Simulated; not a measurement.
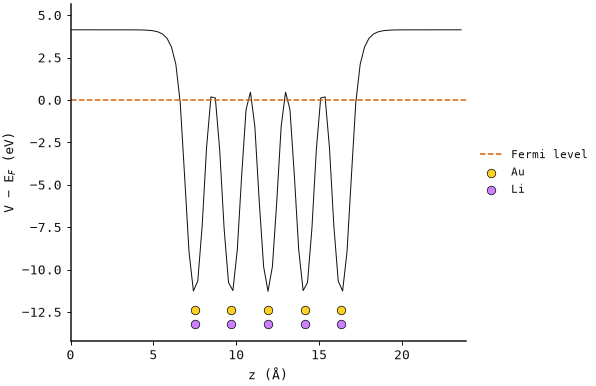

What does the plot show?

Plane-averaged electrostatic potential energy of an electron across the slab; circles at the bottom mark the heights of the atoms. System: a (110) slab cut from LiAu (Pm-3m), ended by LiAu planes, 10 atoms in the cell. Method: DFT r2SCAN, scalar-relativistic, plane waves, PAW, no spin polarisation, 11×8×1 k mesh, 500 eV cutoff, Gaussian smearing of 0.1 eV.

The work function is 4.14 eV, the same on both faces. The two vacuum levels agree, so the slab has no net dipole along its normal. The outermost atoms are 8.8 Å apart, which leaves 15.0 Å of vacuum in a cell 23.8 Å high.

The atoms aren't at rest in this cell (largest force 0.4 eV/Å), so the relaxed material can differ. Spin-orbit coupling is left out, which matters for Au.

Timing: the r2SCAN single point behind this (10 atoms in its input) needed 92 s (wall time) on 2 threads of Arm Neoverse V1, with a peak memory of 1.4 GiB. The host was shared, and the program was a development build.
